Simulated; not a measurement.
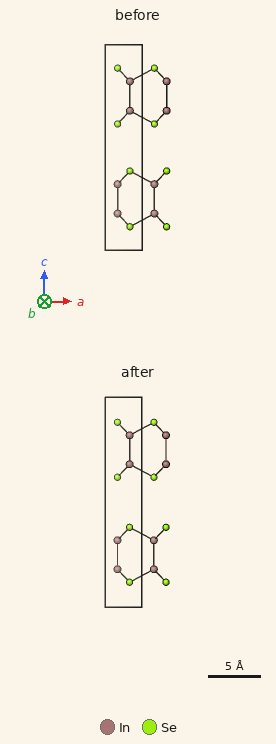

The structure of a crystal of InSe (set up in P6_3/mmc) before (top) and after (bottom) a relaxation, at one scale.

Style: ball-and-stick. Shown: the cell of the calculation, repeated 2 × 1 × 1 with one cell outlined, along the b axis.

These are results of DFT PBE, scalar-relativistic, plane waves, PAW, not measurements. (plane-wave cutoff 420 eV; k-point mesh 12 × 12 × 2; occupations gaussian; smearing width 0.02 eV; no spin polarisation; cell relaxed at fixed volume; force threshold 0.01 eV/Å; at most 30 steps)

Summarise the run.

The run was cut off at its time limit before the relaxation converged, so the last structure is only a point on the way. The largest moves relative to the cell, 0.10 Å, are those of Se atoms. Largest moves by element: Se 0.10 Å, In 0.05 Å. The drawn cell changes at constant volume: a = b 4.140 → 4.097 Å (−1.0 %), c 20.047 → 20.473 Å (+2.1 %). Some distances before and after: In–In 2.862 → 2.824 Å, In–Se 2.716 → 2.683 Å. The space group stays P6_3/mmc (No. 194). Over 2 accepted moves (3 points after the start) the energy falls by 5.5 meV per atom. Largest force component: 0.25 eV/Å at the start, 0.021 eV/Å at the end. The pressure goes from −1.33 to −0.09 GPa. The line search rejected the trial step at point 1 of the run, counted from 0. The run took 4.2 min on 1 thread of Intel(R) Xeon(R) Platinum 8375C CPU @ 2.90GHz (Ice Lake) (shared host), peak memory 0.9 GiB.

Limits of the set-up: without a dispersion correction the spacing of layers or molecules that only dispersion holds together is unreliable.
